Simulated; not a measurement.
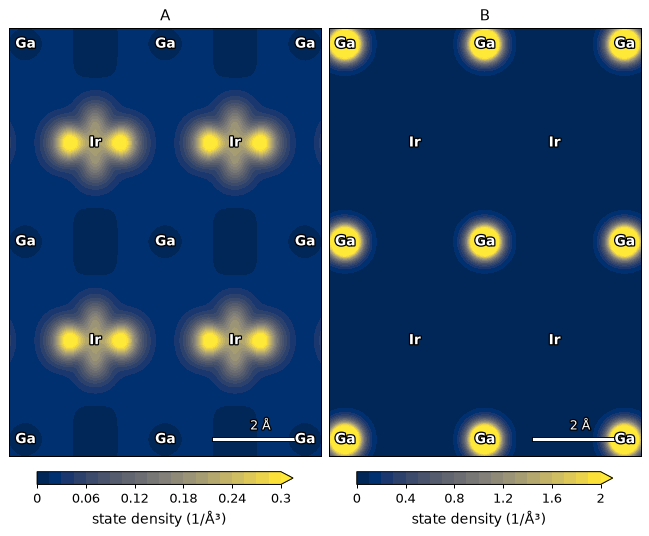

GaIr: densities of the states in two energy windows, on the (011) plane of the conventional cell.

Space group Pm-3m; the calculation finds a residual pressure of about 13 GPa at this fixed cell. Spin-orbit coupling, left out here, splits and shifts the levels of such heavy elements, by tenths of an eV up to several eV. So large a residual pressure suggests that the database cell is idealised or belongs to other conditions.

All numbers below come from an electronic-structure code, DFT PBE, scalar-relativistic, plane waves, PAW.

In a PAW calculation such maps are meaningful between the atoms, not at the nuclei.

### Match the panels to the energy ranges (zero at the Fermi level): −15.7 to −15.2 eV and −1.2 to 0.0 eV.

Panel A: −1.2 to 0.0 eV, the filled states just under the Fermi level, mainly Ir 5d (70 %), Ga 4p (15 %) and Ga 4s (10 %).
Panel B: −15.7 to −15.2 eV, a separate group of bands (semicore or deep states), mainly Ga 3d (over 95 %).
The characters are Löwdin shares on a minimal set of atomic orbitals.

The run took 4.8 s on 1 thread of Arm Neoverse N1, on a shared host, peak memory 0.33 GiB.
